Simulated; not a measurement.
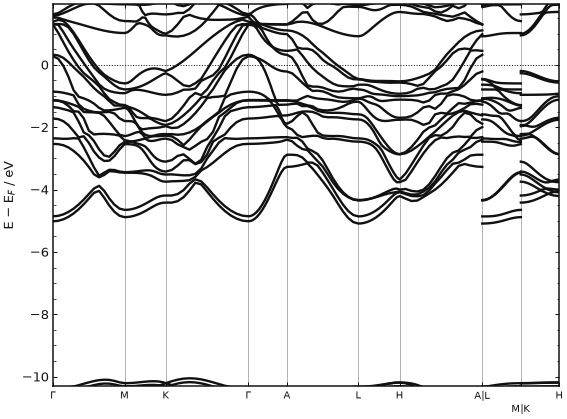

Write a caption that states what the plot shows.

Band structure of CdI2-type CrTe₂, space group P-3m1, 3 atoms in the cell (a = 3.863 Å, c = 6.200 Å (hexagonal axes)). Level of theory: PBEsol, built-in PAW, non-collinear spin, ferromagnetic start, spin-orbit coupling, 6×6×4 k mesh, 420 eV cutoff, Fermi-Dirac smearing of 0.05 eV. Energies are counted from the Fermi level.

A metal: 6 spinor bands cross the Fermi level along this path. At M the nearest levels lie 0.60 eV below and 1.02 eV above the Fermi level.

A cell with one magnetic atom can't hold antiferromagnetic order, which such compounds often take. The run is magnetic, so time reversal doesn't pair the spinor levels. The PAW data sets were made with another functional. The k mesh is thin for a metal, so its Fermi level is uncertain. The cell is at −4 GPa in this functional. The cell is a database's computed one.

Cost: the PBEsol band structure with spin-orbit coupling behind this (3 atoms in its input) needed 40 s of wall time on 2 threads of Intel Xeon 6975P-C (Granite Rapids), with a peak memory of 0.87 GiB. The host was shared with other jobs. The program was a development build.
